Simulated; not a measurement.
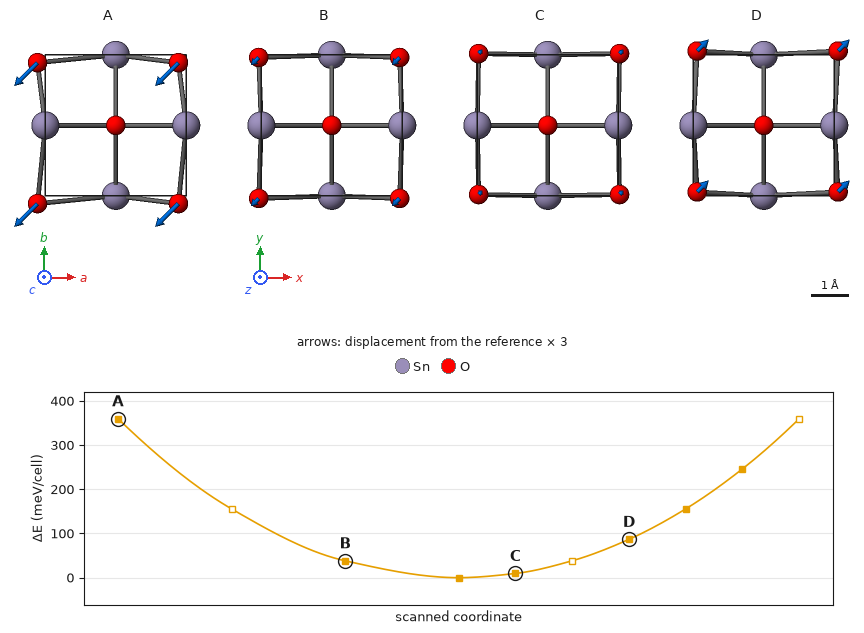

A scan of a crystal of SnO (P4/nmm) along one coordinate. Hollow markers are points alike by symmetry, not computed again. Style: ball-and-stick. Shown: the cell of the calculation, along the c axis. Blue arrows: displacements from the reference.

Theory: DFT PBE+D3(BJ), scalar-relativistic, plane waves, PAW. Set-up: plane-wave cutoff 420 eV; k-point mesh 12 × 12 × 10; occupations gaussian; smearing width 0.15 eV; no spin polarisation. Energies (free energies at the smearing named) are counted from the relaxed crystal.

What is being scanned?

An O atom (one in each cell of 4 atoms) is moved along Cartesian [1 1 0], all else fixed. In the frames the displacement is −0.30 Å (A), −0.10 Å (B), 0.05 Å (C), 0.15 Å (D). The lowest computed point lies at the displacement 0.00 Å (0 meV/cell). The end points stand at 360 meV/cell (−0.30 Å) and 360 meV/cell (0.30 Å). A fit over the points gives a curvature at zero of about 7.6 eV/Å². The well is symmetric. At the highest point the shortest interatomic distance is 2.07 Å, against 2.24 Å in the reference. The distortion takes the space group from P4/nmm to C2.

Run times: 7 of the runs behind this (PBE+D3(BJ) single point; inputs of 4 atoms) took 10 to 57 s of wall time each (median 56 s), on 1 to 2 threads of various Arm Neoverse and Intel Xeon processors. The hosts were shared, so the times are rough. The program was a development build.
